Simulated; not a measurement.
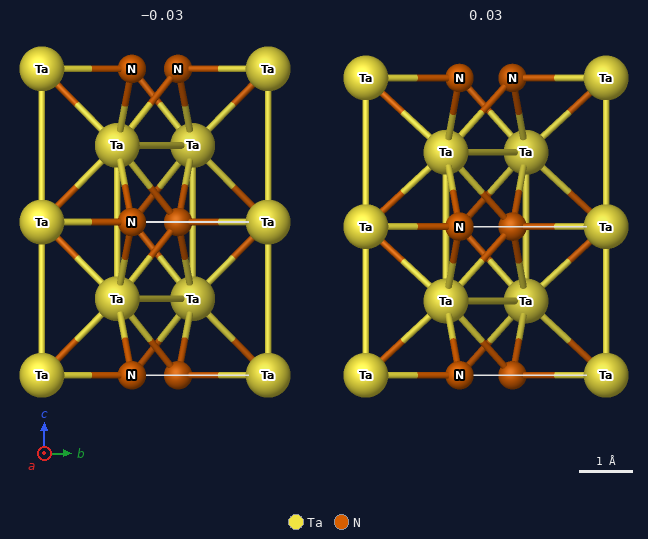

Crystalline TaN (set up in P-62m), under biaxial strain in the a–b plane (c and atoms relaxed), with energies (extrapolated to zero smearing) counted from the relaxed crystal, which is the row at zero. The picture shows the first and the last member. Style: ball-and-stick. Shown: the cell of the calculation, repeated 1 × 1 × 2 with one cell outlined, along the a axis.

Computed with an electronic-structure code: DFT PBEsol, scalar-relativistic, plane waves, PAW. (plane-wave cutoff 420 eV; k-point mesh 12 × 12 × 12; occupations gaussian; smearing width 0.1 eV; no spin polarisation; force threshold 0.008 eV/Å)

```json
{"strain": "−0.03", "energy (meV/atom)": "45.42", "a (Å)": "5.024", "c (Å)": "2.945"}
{"strain": "−0.02", "energy (meV/atom)": "19.72", "a (Å)": "5.075", "c (Å)": "2.928"}
{"strain": "−0.01", "energy (meV/atom)": "4.82", "a (Å)": "5.127", "c (Å)": "2.912"}
{"strain": "0.0", "energy (meV/atom)": "0.00", "a (Å)": "5.179", "c (Å)": "2.896"}
{"strain": "0.01", "energy (meV/atom)": "4.74", "a (Å)": "5.231", "c (Å)": "2.882"}
{"strain": "0.02", "energy (meV/atom)": "?", "a (Å)": "?", "c (Å)": "?"}
{"strain": "0.03", "energy (meV/atom)": "41.34", "a (Å)": "5.334", "c (Å)": "2.857"}
```

**Estimate the missing row from the others, and compare with the calculation.**

A parabola through three neighbouring rows (0.0, 0.01, 0.03) gives, with Lagrange weights, (−0.3333)(0.00) + (1.0000)(4.74) + (0.3333)(41.34) = 18.52 meV/atom. The calculation gives 18.64 meV/atom (a = 5.282 Å, c = 2.869 Å). The estimate is 0.12 meV/atom too low. From the first member to the last: Ta–Ta 2.900 → 3.080 Å, Ta–Ta 3.253 → 3.395 Å, Ta–Ta 2.945 → 2.857 Å.

The whole series:

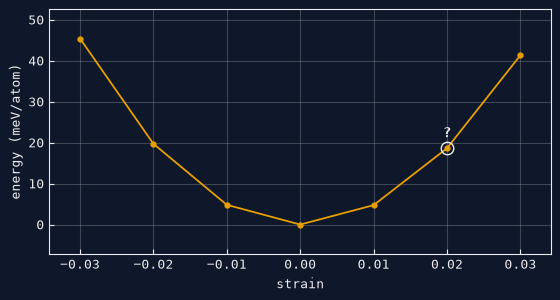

Wall time of the runs with 6 atoms in the input, where recorded: PBEsol single point, 23 s; PBEsol cell relaxation (6 runs), 2.2 to 3.5 min each. They ran on one thread of Arm Neoverse V2. Launch command: `dft run input.yaml --threads 1 --pin off --max-ram 2560MiB --backend cpu --events-out ev --progress --plain --runs-dir out`. Each time covers all that its run computed. The hosts were shared, so the times are rough. The program was a development build.
